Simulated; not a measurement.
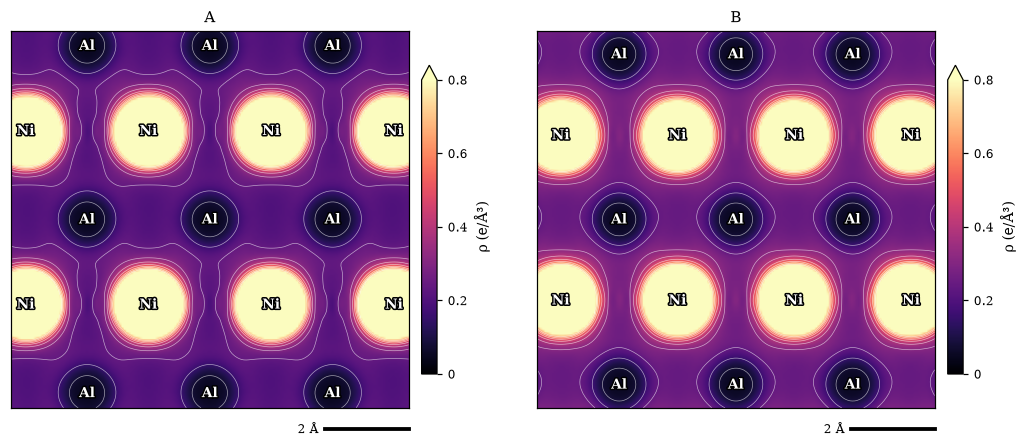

AlNi. The valence electron density of two cells that differ in size, on the (011̄) plane of each (indices in the axes of the calculation cell), at one length scale and on one colour scale; one has 10.9 and the other 12.6 Å³ an atom.

The calculation used an electronic-structure code, DFT PBEsol, scalar-relativistic, plane waves, PAW.

In a PAW calculation such maps are meaningful between the atoms, not at the nuclei.

The larger cell:

```xyz
2
Lattice="2.9334 0.0000 0.0000 0.0000 2.9334 0.0000 0.0000 0.0000 2.9334" Properties=species:S:1:pos:R:3 pbc="T T T"
Al    0.0000    0.0000    2.8944
Ni    1.4667    1.4667    1.4846
```

The smaller cell: a = 2.790 Å, b = 2.790 Å, c = 2.790 Å, α = 90.00°, β = 90.00°, γ = 90.00°.

Which panel shows the smaller cell, and what does the compression change?

Panel B is the smaller cell, by 14 % in volume. From the larger cell to the smaller, the shortest Al–Ni contact goes from 2.51 to 2.39 Å, and the density at its midpoint from 0.29 to 0.35 e/Å³; the pressure goes from −11 to 16 GPa.

PAW datasets: the set soft_1.

Cost: of two timed runs behind this (PBEsol single point; inputs of 2 atoms), the shorter took 22 s of wall time and the longer 23 s, on 2 threads of Arm Neoverse N1. The hosts were shared with other jobs. The program was a development build.
